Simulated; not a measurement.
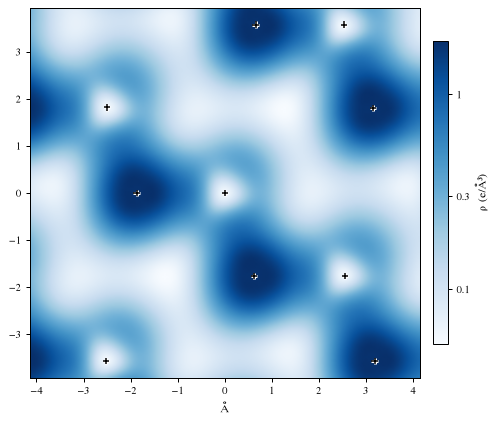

The valence charge density (pseudo) on a plane through atoms (crosses mark nuclei in the plane).

Computed with DFT PBE, scalar-relativistic, plane waves, PAW.

Candidates:
A. AlN, a = 3.13 Å, b = 3.13 Å, c = 5.02 Å, α = 90.00°, β = 90.00°, γ = 120.00°. Space group P6₃mc; a structure from a database of computed crystals, not necessarily the ambient phase.
B. Hf5Si6O24 (cell with a defect), a = 6.64 Å, b = 6.64 Å, c = 10.17 Å, α = 109.06°, β = 109.06°, γ = 90.00°. Spin-polarised.
C. Si15C16 (cell charge −4, with a compensating background) (cell with a defect), a = 7.59 Å, b = 7.59 Å, c = 7.59 Å, α = 109.47°, β = 109.47°, γ = 109.47°. The program warned that a starting moment wasn't kept; spin-polarised, but the moments vanished.

**Which candidate gave the map?**

Candidate C: Si15C16 on the (100) plane of the calculation cell, which holds Si and C. Si–C (1.87 Å): ρ is about 0.92 e/Å³ halfway. Si–C (1.92 Å): ρ is about 0.85 e/Å³ halfway.

Wall-clock times: PBE cell relaxation (4 atoms), 1.4 s; PBE relaxation (2 runs, 31 to 35 atoms), 45 s to 1.8 min each. They ran on 8 threads of Arm Neoverse N1 or Arm Neoverse V2. Each time covers all that its run computed. The hosts were shared, so the times are rough. The program was a development build.
